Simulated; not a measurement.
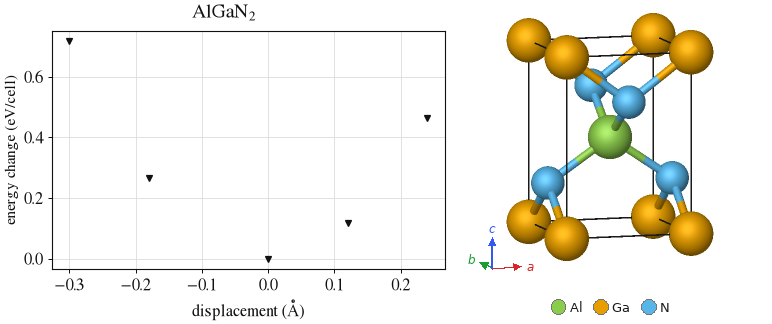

The figure shows the energy change against displacement for AlGaN₂, space group P-4m2 (No. 115). The cell is drawn beside the plot.

Cell as given: a = 3.139 Å, b = 3.139 Å, c = 4.422 Å, α = 90.00°, β = 90.00°, γ = 90.00°; 4 atoms.

Calculation: one atom of a crystal moved along a line, all else fixed, by plane-wave density functional theory with PAW datasets, free energies less that of the undisturbed cell; scalar-relativistic. Level: r2SCAN, no spin polarisation.

- wave cutoff: 500 eV
- k mesh: 8×8×6
- occupations: Gaussian
- smearing width: 0.05 eV
- k shift: (0, 0, 0) (mesh steps)
- start: relaxed
- moved atom: 3
- direction: (0.7071, 0.7071, 0) (Cartesian unit vector)

Tabulate the plotted points.

| displacement (Å) | energy change (eV/cell) |
| --- | --- |
| −0.30 | 0.7161 |
| −0.18 | 0.2640 |
| 0.00 | 0.0000 |
| 0.12 | 0.1182 |
| 0.24 | 0.4645 |

Time and hardware: 5 of the runs behind this (r2SCAN single point; inputs of 4 atoms) needed 25 to 78 s of wall time each (median 72 s), on one thread of Intel Xeon at 2.5 GHz (Skylake/Cascade Lake). The hosts were shared with other jobs. The program was a development build.
